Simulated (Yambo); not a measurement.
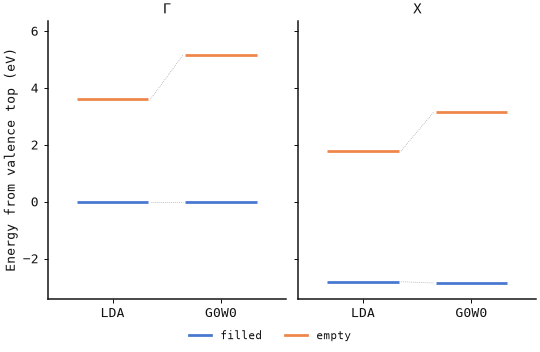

Levels at Γ and X in LDA and in G0W0, each set counted from its own valence top. Only the states that were corrected are drawn, so degenerate partners can be missing.

System: zincblende BeTe, space group F-43m, 2 atoms in the primitive cell; cubic a = 5.540 Å. Starting point: LDA, PseudoDojo 0.4.1 SR LDA standard, no spin polarisation, no spin-orbit coupling, 6×6×6 k mesh, 1197 eV cutoff, fixed occupations (Yambo). Many-body step: G0W0 with frequency dependence of W plasmon pole, bands in the response 160, bands in the self-energy 160, cutoff of the response matrix 6 Ry and cutoff of exchange and Vxc 88 Ry.

What does G0W0 do to the gap?

Over the k points that were corrected, the smallest gap goes from 1.78 eV in LDA (Γ to X) to 3.14 eV in G0W0 (Γ to X), a change of +1.36 eV (+77 %).

Is the correction a rigid shift of the empty levels?

Counted from the valence top, the lowest empty level moves by +1.56 eV at Γ and +1.36 eV at X: a spread of 0.20 eV on a mean of 1.46 eV, so one scissor shift describes this level well. Only one empty level a point was corrected, so a higher one could drop under them.

What are the quasiparticle weights at the band edges?

The quasiparticle weight (renormalisation factor) lies between 0.79 and 0.82 for the top filled and first empty levels.

| k point | LDA direct gap (eV) | G0W0 direct gap (eV) |
| --- | --- | --- |
| Γ | 3.60 | 5.16 |
| X | 4.59 | 6.00 |

The potentials hold a filled d shell without the s and p states of that shell, which can shift GW gaps by tenths of an eV, either way. Spin-orbit coupling is left out, which matters for Te. The k mesh is thin for GW. Bands, cutoffs and mesh are finite, so these values aren't at the basis limit.

Run time: the Yambo run behind this (2 atoms in its input) took 51 min (wall time) on one thread of Intel Xeon at 2.5 GHz (Skylake/Cascade Lake). The host was shared, so the time is rough. The ground-state run before it isn't counted.
